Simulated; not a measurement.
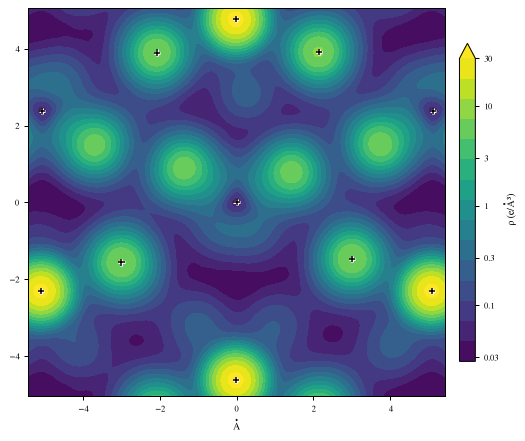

The valence pseudo-density on a plane through atoms (crosses mark nuclei in the plane).

All numbers below come from DFT PBE, scalar-relativistic, plane waves, PAW.

Candidates:
A. Hf₆Si₆O₂₅ (cell with a defect), a = 6.64 Å, b = 6.64 Å, c = 10.17 Å, α = 109.06°, β = 109.06°, γ = 90.00°. 
B. Zr₅ScSi₆O₂₄ (cell with a defect), a = 6.68 Å, b = 6.68 Å, c = 10.19 Å, α = 109.12°, β = 109.12°, γ = 90.00°. Spin-polarised.
C. Ga₁₅P₁₆ (cell charge −1, with a compensating background) (cell with a defect), a = 9.54 Å, b = 9.54 Å, c = 9.54 Å, α = 109.47°, β = 109.47°, γ = 109.47°. Spin-polarised.

### Which system is this?

Candidate A: Hf₆Si₆O₂₅ on the (110) plane of the calculation cell, which holds Hf, Si and O.

Cost: 3 timed runs behind this (PBE relaxation; inputs of 31 to 37 atoms) took 38 s to 4.7 min of wall time each, on 8 threads of Arm Neoverse V1 or Arm Neoverse V2. The hosts were shared with other jobs. The program was a development build.
